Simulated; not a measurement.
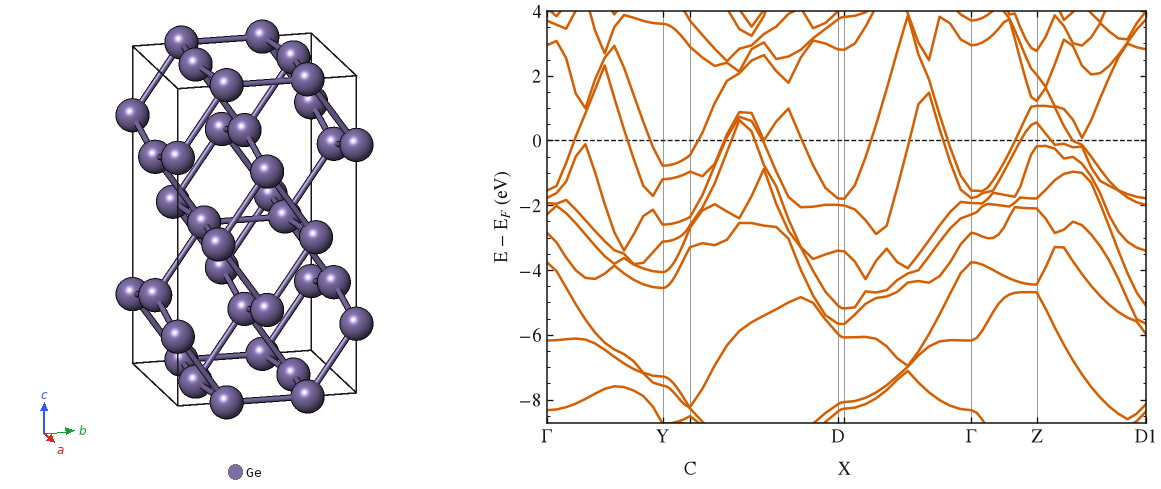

Band structure, beside the structure. Energies are counted from the Fermi level. The path runs straight from each named point to the next.

The input:

```yaml
crystal:
  lattice:
    - [0.0, 2.88574, 5.115665]
    - [2.630497, 0.0, 5.115665]
    - [2.630497, 2.88574, 0.0]
  atoms:
    - { symbol: Ge, position: [0.72649, 0.27351, 0.72649] }
    - { symbol: Ge, position: [0.27351, 0.72649, 0.27351] }
    - { symbol: Ge, position: [0.218133, 0.218133, 0.781867] }
    - { symbol: Ge, position: [0.781867, 0.781867, 0.218133] }
kpoints:
  mp_grid: { grid: [7, 7, 7] }
  band_path:
    path:
      - [0.0, 0.0, 0.0]
      - [0.5, 0.0, 0.5]
      - [0.5, 0.1083705569, 0.6083705569]
      - [0.0286819066, 0.5, 0.5286819066]
      - [0.0, 0.5, 0.5]
      - [0.0, 0.0, 0.0]
      - [0.5, 0.5, 0.0]
      - [0.9713180934, 0.5, 0.4713180934]
    npoints: 12
scf:
  occupations: { method: fermi_dirac, width: 0.05 }
hamiltonian:
  xc: pbesol
  pseudopotentials:
    kind: all_electron
    lapw: { basis_error: 0.002 }
    dirac_shells: { Ge: ["3p"] }
output:
  forces: true
  stress: true
  eigenvalues: true
```

System: Ge, space group Fmmm, 4 atoms in the primitive cell.

PBEsol, all-electron LAPW, inner shells corrected to Dirac's equation, no spin polarisation, no spin-orbit coupling, 7×7×7 k mesh, Fermi-Dirac smearing of 0.05 eV.

Is there a gap at the Fermi level?

Answer. A metal: bands cross the Fermi level along this path.

Which levels at D lie nearest to the Fermi level?

Answer. At D the nearest levels lie 1.79 eV below and 2.82 eV above the Fermi level.

The k mesh is thin for a metal, so its Fermi level is uncertain. The cell is at −3 GPa in this functional. This isn't the form of Ge at room conditions, which is diamond. Bands are joined in order of energy, so crossings between the computed points show as kinks or gaps. In reduced coordinates of the cell that was run, Y is (0.5, 0, 0.5), C is (0.5, 0.108, 0.608), D is (0.029, 0.5, 0.529), X is (0, 0.5, 0.5), Z is (0.5, 0.5, 0) and D1 is (0.971, 0.5, 0.471).

The PBEsol band structure behind this (4 atoms in its input) took 33 s (wall time) on 2 threads of Arm Neoverse V2, with a peak memory of 0.54 GiB. Launch command: `dft run input.yaml --threads 2 --pin off --max-ram 8192MiB --backend cpu --events-out ev --progress --plain --runs-dir out`. The host was shared, so the time is rough. The program was a development build.
